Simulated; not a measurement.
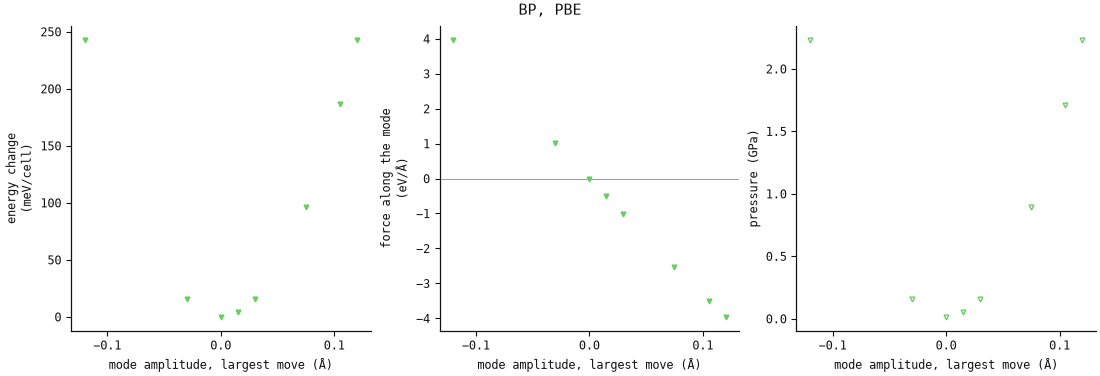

The figure shows the energy change, force along the mode and pressure against mode amplitude for BP, space group F-43m (No. 216).

Structure:
```xyz
2
Lattice="0.0000 2.2742 2.2742 2.2742 0.0000 2.2742 2.2742 2.2742 0.0000" Properties=species:S:1:pos:R:3 pbc="T T T"
B     0.0000    0.0000    0.0000
P     3.4112    3.4112    3.4112
```

Displacement pattern for amplitude 1 (x, y, z for each atom, in the order of the cell):
```
atom      x     y     z
  B1   1.00  0.00  0.00
  P2  -0.35  0.00  0.00
```

Computed with an electronic-structure code: a normal mode of the cell frozen into a crystal at growing amplitude, by plane-wave density functional theory with PAW datasets, free energies less that of the undisturbed cell, pressure positive in compression; scalar-relativistic. Level: PBE, no spin polarisation.

wave cutoff 420 eV; k mesh 10×10×10; occupations Gaussian; smearing width 0.05 eV; k shift (0, 0, 0) (mesh steps); start relaxed.

The points at mode amplitude −0.09, −0.03, 0.06 and 0.12 follow from computed ones by symmetry.

The points at mode amplitude −0.090 Å, −0.060 Å, 0.045 Å, 0.060 Å and 0.090 Å are left out of the plot. What values does the calculation give there?

| mode amplitude, largest move (Å) | energy change (meV/cell) | force along the mode (eV/Å) | pressure (GPa) |
| --- | --- | --- | --- |
| −0.090 | 137.7 | 3.03 | 1.276 |
| −0.060 | 61.5 | 2.04 | 0.577 |
| 0.045 | 34.6 | −1.54 | 0.332 |
| 0.060 | 61.5 | −2.04 | 0.577 |
| 0.090 | 137.7 | −3.03 | 1.276 |

Caveats: gap closes along the scan on a mesh chosen for the insulator.

Time and hardware: 9 of the runs behind this (PBE single point; inputs of 2 atoms) took 1.1 to 3.3 s of wall time each (median 2.3 s), on 1 to 2 threads of Arm Neoverse V1 or Arm Neoverse V2. Launch command of the longest: `dft run input.yaml --threads 2 --pin off --max-ram 5120MiB --backend cpu --events-out ev --progress --plain --runs-dir out`. The hosts were shared with other jobs. The program was a development build.
